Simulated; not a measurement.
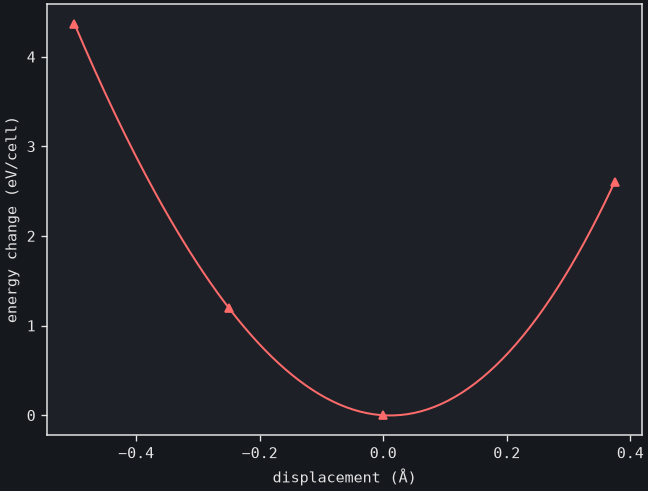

The figure shows the energy change against displacement for MoS₂, space group P6_3/mmc (No. 194).

Starting cell:
```yaml
crystal:
  lattice:
    - [3.18558, 0.00000, 0.00000]
    - [-1.59279, 2.75880, 0.00000]
    - [0.00000, 0.00000, 14.51045]
  atoms:
    - { symbol: Mo, position: [0.33333, 0.66667, 0.25000] }
    - { symbol: Mo, position: [0.66667, 0.33333, 0.75000] }
    - { symbol: S, position: [0.33333, 0.66667, 0.64232] }
    - { symbol: S, position: [0.66667, 0.33333, 0.14232] }
    - { symbol: S, position: [0.33333, 0.66667, 0.85768] }
    - { symbol: S, position: [0.66667, 0.33333, 0.35768] }
```

Method: all atoms of one element of a crystal moved along a line, all else fixed, by plane-wave density functional theory with PAW datasets, free energies less that of the undisturbed cell, pressure positive in compression; scalar-relativistic. Level: PBE, no spin polarisation.

wave cutoff 420 eV; k mesh 12×12×2; occupations Gaussian; smearing width 0.05 eV; k shift (0, 0, 0) (mesh steps); start relaxed; moved element Mo; direction (0, 1, 0) (Cartesian unit vector).

From this curve and the settings, what does the calculation give for the force along the direction (sum over moved atoms), pressure and gap on the k mesh at the same points?

The force along the direction (sum over moved atoms) falls from 15.1 eV/Å at displacement −0.500 Å to −13.0 eV/Å at 0.375 Å, and changes sign near 0.00 Å. The pressure goes from 12.8 GPa at displacement −0.500 Å to 7.4 GPa at 0.375 Å, not monotonically, with a low of 0.0 GPa at 0.000 Å. The gap on the k mesh is zero at displacement −0.500 Å and open elsewhere, at most 1.410 eV at 0.000 Å.

```json
{"displacement (Å)": "-0.500", "force along the direction (sum over moved atoms) (eV/Å)": "15.1", "pressure (GPa)": "12.8", "gap on the k mesh (eV)": "0.000"}
{"displacement (Å)": "-0.250", "force along the direction (sum over moved atoms) (eV/Å)": "9.3", "pressure (GPa)": "3.3", "gap on the k mesh (eV)": "1.210"}
{"displacement (Å)": "0.000", "force along the direction (sum over moved atoms) (eV/Å)": "0.0", "pressure (GPa)": "0.0", "gap on the k mesh (eV)": "1.410"}
{"displacement (Å)": "0.375", "force along the direction (sum over moved atoms) (eV/Å)": "-13.0", "pressure (GPa)": "7.4", "gap on the k mesh (eV)": "0.034"}
```

Caveats: gap closes along the scan on a mesh chosen for the insulator.

Run times: 4 of the runs behind this (PBE single point; inputs of 6 atoms) took 19 to 58 s of wall time each, on one thread of Intel Xeon at 2.5 GHz (Skylake/Cascade Lake). Launch command: `dft run input.yaml --threads 1 --pin off --max-ram 2560MiB --backend cpu --events-out ev --progress --plain --runs-dir out`. The hosts were shared, and the program was a development build.
